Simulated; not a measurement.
**P: single-point calculation**

System: P (4 atoms in the cell).
Method: DFT r2SCAN, scalar-relativistic, plane waves, PAW, no spin polarisation.

The structure derives from a Materials Project entry. It belongs to a series of runs on one base structure; here: ratio of the length along z to the lengths across it x 0.8, volume and fractional coordinates fixed. Figures and captions count atoms from 1; the log counts them from 0 in places.

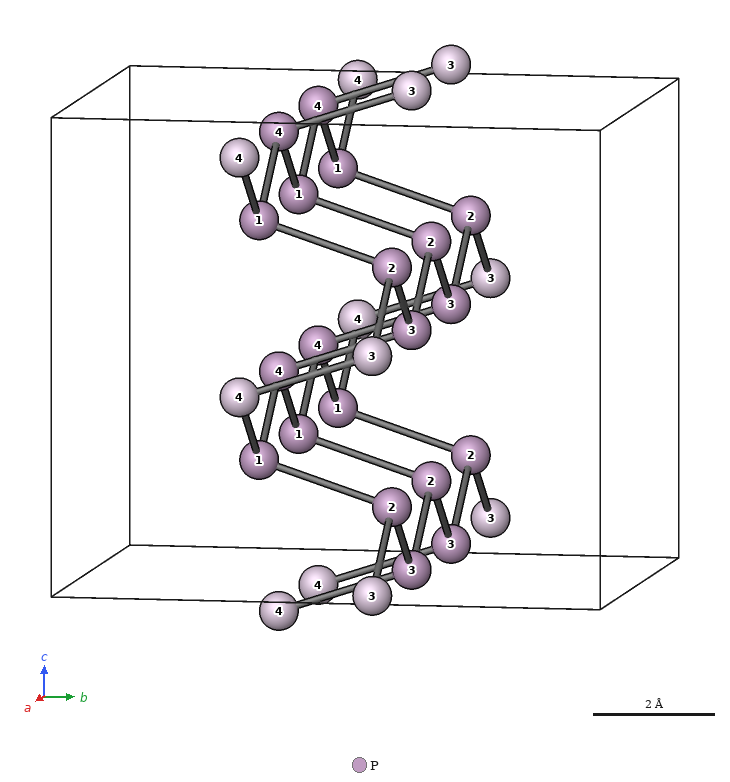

*The input geometry (ball-and-stick view of the 2 × 2 repeat of the cell, with the vacuum cut short, seen slightly off an axis; neighbours outside the cell are drawn fainter; atoms are numbered from 1 in the order of the input). An atom can appear more than once, as a periodic image.*

Near neighbours in the periodic cell (some may lie outside the picture): P has 3 P at 2.17 to 2.35 Å.

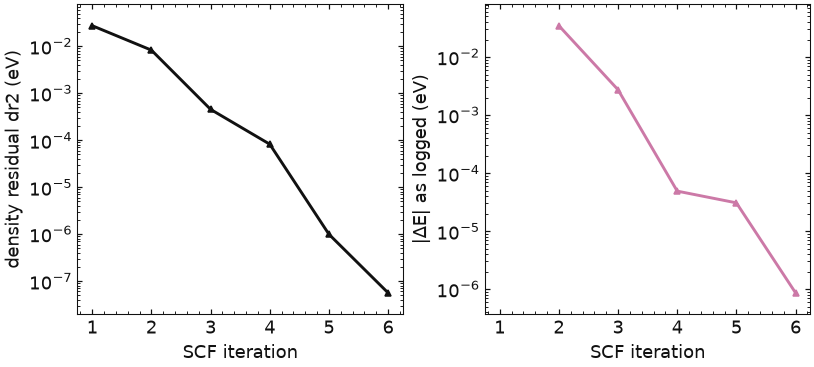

*Convergence of the self-consistent field: density residual dr2 and size of the energy change against the SCF iteration.*

The residual falls at every step.

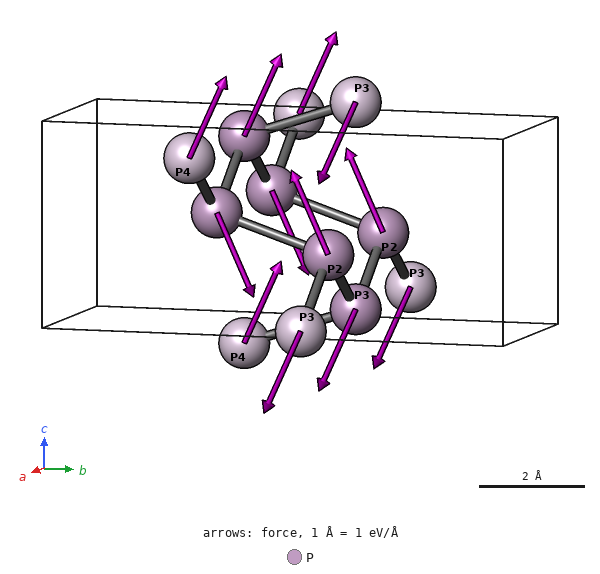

*Forces on the atoms as pink arrows (ball-and-stick view of the cell of the calculation, with the vacuum cut short, seen slightly off an axis; neighbours outside the cell are drawn fainter; atoms are numbered from 1 in the order of the input).*

The largest act on all 4 P atoms (1.79 eV/Å). The geometry is not a stationary point of this energy.

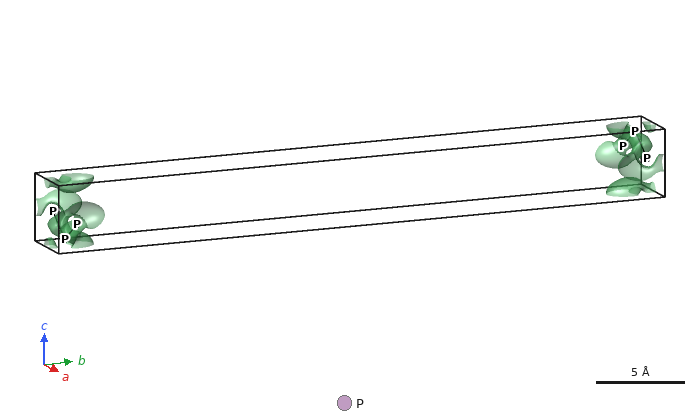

*Isosurface of the ELF at 0.75 (green), seen slightly off an axis. Only the valence region is drawn (cores and ρ < 0.01 e/Å³ removed). Sticks mark near contacts. The outline is the cell set on symmetry axes.*

Profiles from the grid: P–P (2.17 Å): the ELF peaks at about 0.90 between the atoms (localised, shared-pair bonding). The plotted fields are those of the smooth pseudo-waves, so they aren't physical inside the PAW spheres.

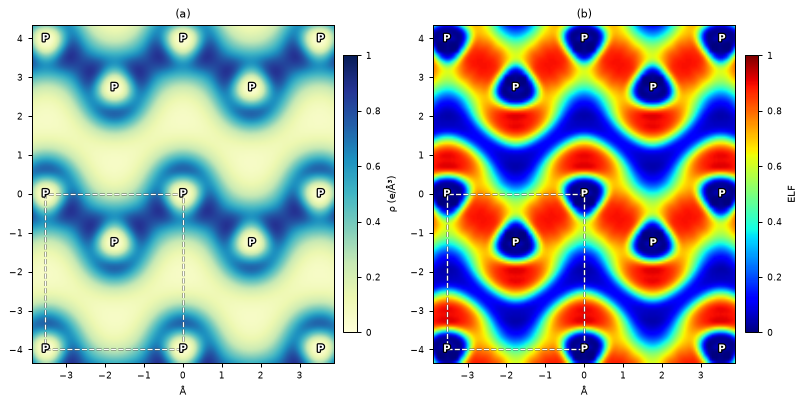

*(a) valence electron density; (b) electron localisation function on the (010) plane of the conventional cell.*

P–P (2.17 Å): the density is about 0.83 e/Å³ at the midpoint, a local maximum along the line; the ELF peaks at about 0.90 between the atoms (a shared electron pair). Away from the nuclei the density in this plane falls to 0.06 e/Å³ at its lowest.

The input and output of the run follow.

Input file:
```yaml
crystal:
  lattice:
    - [3.5372884563, 0.0, 0.0]
    - [0.0, 37.5485983782, 0.0]
    - [0.0, 0.0, 3.9918095946]
  atoms:
    - { symbol: P, position: [0.0, 0.97026143, 0.59215072] }
    - { symbol: P, position: [0.0, 0.02973857, 0.40784928] }
    - { symbol: P, position: [0.5, 0.02973857, 0.09215072] }
    - { symbol: P, position: [0.5, 0.97026143, 0.90784928] }
basis:
  ecutwfc: 500
kpoints:
  mp_grid: { grid: [10, 1, 8] }
hamiltonian:
  xc: r2scan
scf:
  occupations: { method: gaussian, width: 0.05 }
output:
  forces: true
  stress: true
  eigenvalues: true
  write_density: true
  write_potential: true
  elf: true
  volumetric_format: npy
```

Launched with:
```bash
dft run input.yaml --threads 1 --pin off --max-ram 2560MiB --backend cpu --events-out ev --progress --plain --runs-dir out
```

What the program printed:
```
Engine: dft, x86_64-unknown-linux-gnu
Pseudopotentials: kind: paw
Pseudopotential: P, paw, valence charge 5, recommended cutoff 500 eV (meta_gga), P.paw
Functional definition: r2SCAN
  parameter k0 = 0.174
  parameter k1 = 0.065
  parameter a1 = 4.9479
  exchange = r2scan_x(k0 = k0, k1 = k1, a1 = a1)
  correlation = r2scan_c
Crystal: 4 atoms, lattice volume = 530.193 Å³
Basis set: ecut = 500 eV, 13503 PW (Γ), exchange–correlation on 108×1152×120 points (64 copies of the dense FFT grid, shifted against one another)
Bands: 14, of which v1, the nominal top of the filled ones, is band 10 counted from 1 (9 counted from 0)
Symmetry: 8 space group operations
Space group: Pmna (ITA 53), of the structure as read, at distance tolerance 8.1e-5 Å
k-points: 30 of 80
Non-local potential: P, projectors of the file, l = 0: 2, l = 1: 2, l = 2: 2
PAW form: soft (Blöchl's): semilocal exchange-correlation on the pseudo side does not see the compensation charge
PAW frozen core: P, regenerated for the run's functional (the file was generated under x = pbe(κ = 0.804, μ = 0.2195149727645171), c = pbe(β = 0.06672455060314922))
PAW one-centre angular grid: P, 302 points (default); XC on 160 Gauss nodes
Initial density: superposition of atomic densities (neutral atoms: chi_scale 0, normalization atom), corrected by the library's trained network
Initial wavefunctions: pseudopotential atomic-orbital guess
Functional: x = r2scan, c = r2scan; τ floored in thin density (d = 2e-4 eV/Å³)
SCF iter   1: F=—  HF=-3035.833522 eV  |F-HF|=—  |Δ(HF+E_count)|=         —  Δρ=2.11e-3  dr2=2.75e-2  dr2_τ=2.99e-2  ethr=1.77e-3  ⟨swp⟩=11.7  Hψ=4002  notcnv=0
preconditioner: auto → LDOS  [insulator: Δε(μ)=0.084 eV  Ē_g=9.389 eV  σ=0.050 eV  W_gap=0.58  n_scr=20 (ndim 8)  ℏωp=7.2 eV  f_vac=0.813  D(μ)=0.81/eV (n_scr^D=6)  ε∞_Penn≈1.6  β→1.0]
SCF iter   2: F=—  HF=-3035.868238 eV  |F-HF|=—  |Δ(HF+E_count)|=   3.47e-2  Δρ=8.76e-4  dr2=8.29e-3  dr2_τ=1.33e-4  ethr=1.38e-4  ⟨swp⟩=3.1  Hψ=1185  notcnv=0
SCF iter   3: F=—  HF=-3035.865509 eV  |F-HF|=—  |Δ(HF+E_count)|=   2.73e-3  Δρ=2.17e-4  dr2=4.54e-4  dr2_τ=6.52e-6  ethr=4.15e-5  ⟨swp⟩=2.1  Hψ=757  notcnv=0
SCF iter   4: F=—  HF=-3035.865460 eV  |F-HF|=—  |Δ(HF+E_count)|=   4.89e-5  Δρ=7.97e-5  dr2=8.22e-5  dr2_τ=1.06e-6  ethr=2.27e-6  ⟨swp⟩=3.2  Hψ=862  notcnv=0
SCF iter   5: F=—  HF=-3035.865429 eV  |F-HF|=—  |Δ(HF+E_count)|=   3.07e-5  Δρ=1.37e-5  dr2=9.92e-7  dr2_τ=4.56e-8  ethr=4.11e-7  ⟨swp⟩=2.0  Hψ=621  notcnv=0
SCF iter   6: F=-3035.865430 eV  HF=-3035.865430 eV  |F-HF|=9.84e-8  |Δ(HF+E_count)|=   8.63e-7  Δρ=3.65e-6  dr2=5.60e-8  dr2_τ=1.86e-9  ethr=5.00e-10  ⟨swp⟩=14.9  Hψ=4379  notcnv=0
SCF 1 converged in 6 iterations: F = -3035.865430 eV  dr2 = 5.60e-8
  greatest PAW one-centre occupation: 0.802 electrons in one spin orbital (limit 2), on the P atom at site 3 (counted from 0), in its partial waves of l = 0
WARN: The output density's exchange-correlation potential varies sharply where the density is thin. Do not read a vacuum level from v_tot or v_xc, or from such a field of the output density. On a cell that repeats whose density bears no net charge and no dipole along the vacuum's axis use v_es (v_loc + v_h of the components); under efield.dipole_correction with no amplitude use v_es + v_field, which holds any external_charges[].barrier, or the levels of the report's work_function block, which leave it out; under a non-zero efield.amplitude the vacuum is tilted and has no level; on a cell that repeats and bears such a dipole with no correction it is tilted too, and efield.dipole_correction with no amplitude gives each side of its ramp a level where efield: is served; in a cell that repeats whose density bears a net charge (total_charge, or a fill off its count) it is curved and has none; of a slab under crystal.periodic whose density bears no net charge use v_es, which has a level on each side, short of where the two are joined; of another it falls or rises all the way out and has none; of a slab beside external_charges read slab_vacuum_level instead, which it has where they leave it neutral. The grid or the basis barely resolves most such structure, and the values can differ between equally converged runs; as a rule a tighter scf.convergence.dr2_threshold does not remove it. Where the density itself ripples (under the LDA too) a higher basis.ecutwfc lessens it. The files hold the spikes' plane waves up to the density's cutoff. Files: v_tot_of_output_density and the like, and their columns of v_z.tsv (output.write_potential); v_xc_of_output_density and the like, and their columns of v_comp_z.tsv (output.write_potential_components). Measured: with its Gaussian average of σ = 0.25 Å subtracted twice, the exchange-correlation potential is over 0.1 eV at 58 of the grid points where the equally averaged density (valence and model cores) is under 1e-3 e/Å³, and 0.155 eV at the most among them, at an averaged density of 9.4e-4 e/Å³. The input density's (outcome.potential() and, of a run that writes arrays, v_tot and v_xc) is over 0.1 eV, so measured, at 622 points of its own thin density, 0.490 eV at the most. See output.write_potential in the manual, Limitations
SCF converged after 6 iterations
Free energy (F): -3035.865430 eV
Harris-Foulkes:  -3035.865430 eV  (|F-HF|=9.84e-8)
Internal energy: -3035.864417 eV  (E = F + TS)
E sigma→0 (E₀):  -3035.864924 eV
Entropy (-TS):   -0.001013 eV (-0.253 meV/atom)
Fermi energy:    -2.828387 eV
--- Per-component energies (eV) ---
  E_band       = -195.829723
  E_kinetic    = 279.207677
  E_local      = -12789.534475  (includes V_loc(G=0)·N_el)
  E_nonlocal   = 132.933170
  E_hartree    = 6229.872510
  E_xc         = -232.141727
  E_vxc        = -259.267633  (∫ρ·V_xc dr)
  E_paw        = -2302.985488  (= ΣΔE_a)
  E_vpaw       = -31.300693  (= ΣTr[D̂ρ^β])
  E_aug_tail   = 0.000002  (compensation charges beyond the density's cutoff)
  E_vtau       = 12.383340  (kinetic-family band-sum trace: ∫τ·v_τ [+ j·A + Jᵃ·Aᵃ] dr)
  E_ewald      = 5647.147284
  E_core_change = -0.363369  (= ΣΔE_core)
  E_smearing   = -0.001013  (= −TS)
  E_closure    = 0.000000  (closes the sum)
  Σ components = -3035.865430   (vs F -3035.865430, Δ=0.00e0)
--- Forces (eV/Å), atoms counted from 1 ---
  atom   1  P      0.00000000     0.74753348    -1.62721426
  atom   2  P      0.00000000    -0.74753348     1.62721426
  atom   3  P      0.00000000    -0.74753348    -1.62721426
  atom   4  P      0.00000000     0.74753348     1.62721426
  max |Σ_I F_I| component: 0.00e0 eV/Å
--- Stress (GPa, compression-positive) ---
       -0.510808       0.000000       0.000000
        0.000000      -1.009038       0.000000
        0.000000       0.000000       1.420182
  P = ⅓ Tr σ = -0.0332 GPa (-0.332 kbar)
--- Band table (eV; the first three rows and the last of 30) ---
  k-point 0: bands = ["-19.1486", "-16.7142", "-11.3070", "-9.2802", "-8.5083", "-7.2739", "-7.1457", "-6.9771", "-4.7564", "-3.1698", "-2.8490", "-2.3917", "-1.8231", "1.2133"]
  k-point 1: bands = ["-19.0434", "-16.7347", "-11.6187", "-9.4782", "-8.4277", "-7.4912", "-6.9873", "-6.8693", "-4.1431", "-3.6888", "-2.6932", "-1.9270", "-1.9268", "0.8059"]
  k-point 2: bands = ["-18.7377", "-16.8548", "-12.1190", "-10.1985", "-8.1993", "-7.5949", "-7.0457", "-6.0172", "-4.5916", "-3.1519", "-2.3594", "-2.3357", "-1.0329", "0.1271"]
  k-point 29: bands = ["-15.7230", "-15.7230", "-14.0654", "-14.0654", "-8.5724", "-8.5724", "-8.3164", "-8.3164", "-4.8869", "-4.8869", "-1.3342", "-1.3342", "2.9694", "2.9694"]
```

Results in brief:

```tsv
quantity	value
outcome	converged
space group (tolerance 0.01 Å)	Pmna (53)
electrons treated	20
free energy	−3035.8654 eV
Fermi energy	−2.828 eV
gap on the k-point mesh	none (metallic)
pressure	−0.03 GPa
largest force (length of the vector)	1.791 eV/Å
hardware	1 thread of Intel Xeon @ 2.50GHz (Skylake/Cascade Lake), 189 GiB of memory available, shared host
wall time	1.7 min
peak memory	1.7 GiB
```

Remarks:

The program warns: the exchange-correlation potential is rough where the density is thin.
